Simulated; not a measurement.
The calculation's input:

```
crystal:
  lattice:
    - [4.9923574773, 0.0, 0.0]
    - [-2.4961787386, 4.3235084001, 0.0]
    - [0.0, 0.0, 3.93971824]
  atoms:
    - { symbol: La, position: [0.66666667, 0.33333333, 0.0] }
    - { symbol: Cu, position: [0.0, 0.0, 0.0] }
    - { symbol: Ni, position: [0.33333333, 0.66666667, 0.0], spin: 2.0 }
    - { symbol: Ni, position: [0.66471697, 0.83235848, 0.5], spin: 2.0 }
    - { symbol: Ni, position: [0.16764152, 0.83235848, 0.5], spin: 2.0 }
    - { symbol: Ni, position: [0.16764152, 0.33528303, 0.5], spin: 2.0 }
magnetization:
  spin_polarized: true
basis:
  ecutwfc: 500
  fft_grid_basis: typed
kpoints:
  mp_grid: { grid: [9, 9, 8] }
hamiltonian:
  xc: r2scan
  pseudopotentials: { kind: paw }
scf:
  occupations: { method: gaussian, width: 0.05 }
output:
  forces: true
  stress: true
  eigenvalues: true
  bader: true
  write_density: true
  volumetric_format: npy
  populations: true
  elf: true
```

Command:

```sh
dft run input.yaml --threads 2 --pin off --max-ram 4096MiB --backend cpu --events-out ev --progress --plain --runs-dir out
```

The picture shows the conventional cell (a = 4.99 Å, b = 4.99 Å, c = 3.94 Å, α = 90.00°, β = 90.00°, γ = 120.00°).

Space group P-6m2; spin-polarised. Net moment 1.0 μB in the 6-atom cell of the calculation; not all magnetic orders were tried. r2SCAN tends to overestimate the moments of metals. The cell comes from a database of computed structures, not from a measurement.

Method: DFT r2SCAN, scalar-relativistic, plane waves, PAW.

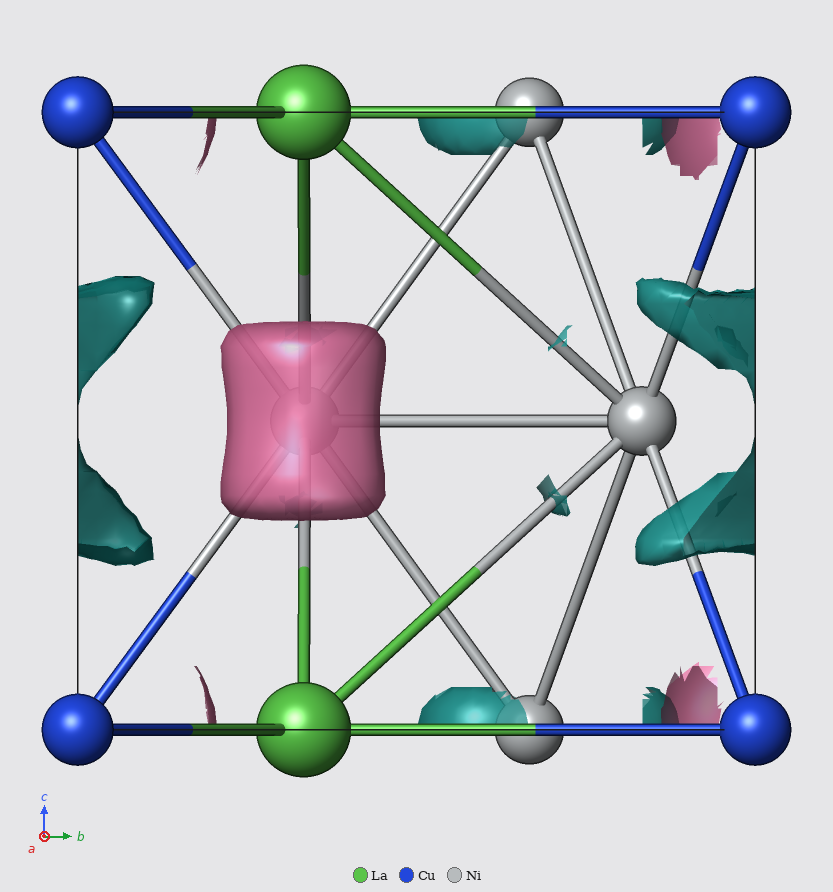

LaCuNi4. Deformation density (self-consistent density less superposed neutral spherical atoms): teal surfaces at +0.03 and pink ones at −0.03 e/Å³, in the conventional cell seen along the a axis (the regions close to the nuclei are left out). Cores are masked to 1.0 Å (La), 0.9 Å (Cu) and 0.8 Å (Ni).

In a PAW calculation such maps are meaningful between the atoms, not at the nuclei.

Question: Describe the bonding charge.

Answer: Ni–Ni (2.44 Å): Δρ is +0.02 e/Å³ at the midpoint.
Cu–Ni (2.45 Å): Δρ is +0.03 e/Å³ at the midpoint.
La–Ni (2.88 Å): Δρ is about zero at the midpoint.
Cu–La (2.88 Å): Δρ is about zero at the midpoint.
Over the whole cell, outside the masked cores, the largest gain lies at the edge of the masked core of Ni, and the largest loss, 0.04 e/Å³, lies 1.6 Å from a lanthanum nucleus.
In all about 0.14 e an atom is rearranged against the free atoms.
Bader charges: La +1.46, Cu −0.22 and Ni −0.31 e. Among metals such charges hang on how the charge between the atoms is shared out.

The run took 7.6 min on 2 threads of Arm Neoverse N1, on a shared host, peak memory 1 GiB.
